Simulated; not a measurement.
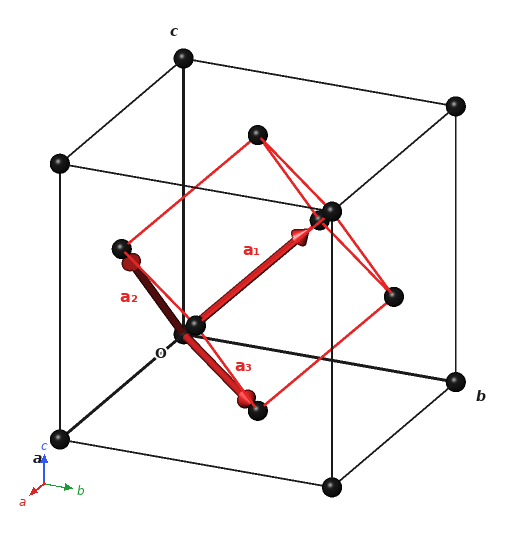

The conventional cell (thin) and a primitive cell (coloured, vectors a₁, a₂, a₃), with the lattice points alone. Crystal: PbF₂, a calculation's input that goes back to an entry of the Crystallography Open Database (an earlier step may have relaxed or displaced it). Symmetry computed with spglib at a tolerance of 0.002 Å; standard conventional cell.

a = 5.940 Å, b = 5.940 Å, c = 5.940 Å, α = 90.00°, β = 90.00°, γ = 90.00°.

> What is the centring, and how are the primitive vectors built?

F, face-centred cubic, with lattice points at (0, 0, 0), (1/2, 1/2, 0), (1/2, 0, 1/2), (0, 1/2, 1/2). a₁ = 1/2 b + 1/2 c; a₂ = 1/2 a + 1/2 c; a₃ = 1/2 a + 1/2 b.

> Give the primitive cell's size and content.

Edges 4.200, 4.200, 4.200 Å; angles 60.00°, 60.00°, 60.00°; volume 52.39 Å³, 1/4 of the conventional cell; 3 of its 12 atoms.

Cost: the PBE+D3(BJ) single point behind this (18 atoms in its input) took 0.96 s of wall time on 4 threads of AMD EPYC 9R45 (Zen 5), with a peak memory of 0.9 GiB. The host was shared, so the time is rough. The program was a development build.
